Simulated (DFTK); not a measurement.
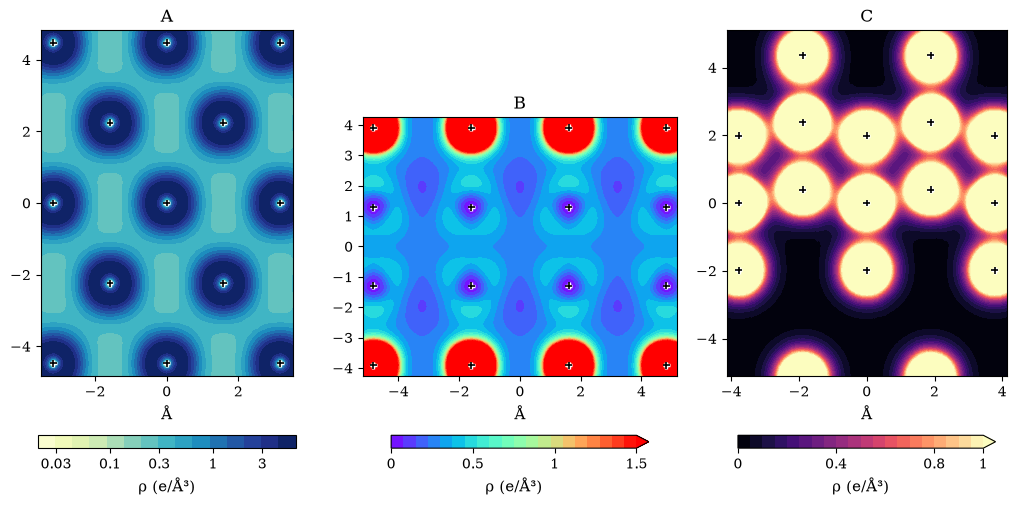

The valence pseudo-density of 3 systems, each on a plane through atoms (crosses mark nuclei in the plane).

Level of theory: Kohn-Sham DFT of a periodic cell, PBEsol, dojo.nc.sr.PBEsol.v0_4_1.standard.upf (DFTK).

System 1: TiO$_{2}$, the (010) plane of the conventional cell. Space group I4₁/amd.

```
Ti O
1.0
     3.78420    0.00000    0.00000
     0.00000    3.78420    0.00000
     0.00000    0.00000    9.51460
Ti O
4 8
Direct
  0.00000 0.50000 0.25000
  0.50000 0.00000 0.75000
  0.00000 0.00000 0.00000
  0.50000 0.50000 0.50000
  0.00000 0.00000 0.79190
  0.50000 0.50000 0.29190
  0.00000 0.50000 0.04190
  0.50000 0.00000 0.54190
  0.00000 0.50000 0.45810
  0.50000 0.00000 0.95810
  0.00000 0.00000 0.20810
  0.50000 0.50000 0.70810
```

System 2: Si$_{2}$W, the (010) plane of the conventional cell. Space group I4/mmm.

System 3: Mo, the (11̄0) plane of the conventional cell. Space group Im-3m; a cell that goes back to a database of computed crystals (as listed there, or changed since), not necessarily the ambient phase; computed pressure about −9 GPa in this cell.

Q: Match each panel to its system.

A: Panel A is system 3, Mo: the plane holds Mo. Mo–Mo (2.74 Å): ρ at the midpoint is about 0.37 e/Å³. Panel B is system 2, Si$_{2}$W: the plane holds W and Si. Si–W (2.62 Å): the density is about 0.42 e/Å³ at the midpoint. Panel C is system 1, TiO$_{2}$: the plane holds Ti and O. Ti–O (1.93 Å): ρ is about 0.76 e/Å³ halfway.

Run times: 3 timed runs behind this (PBEsol single point) took 84 s to 16 min of wall time each, on one thread of AMD EPYC 9R45 (Zen 5) or Intel Xeon Platinum 8259CL (Skylake/Cascade Lake). Launch command: `julia --threads=1 run.jl`. The hosts were shared with other jobs, which can slow a run.
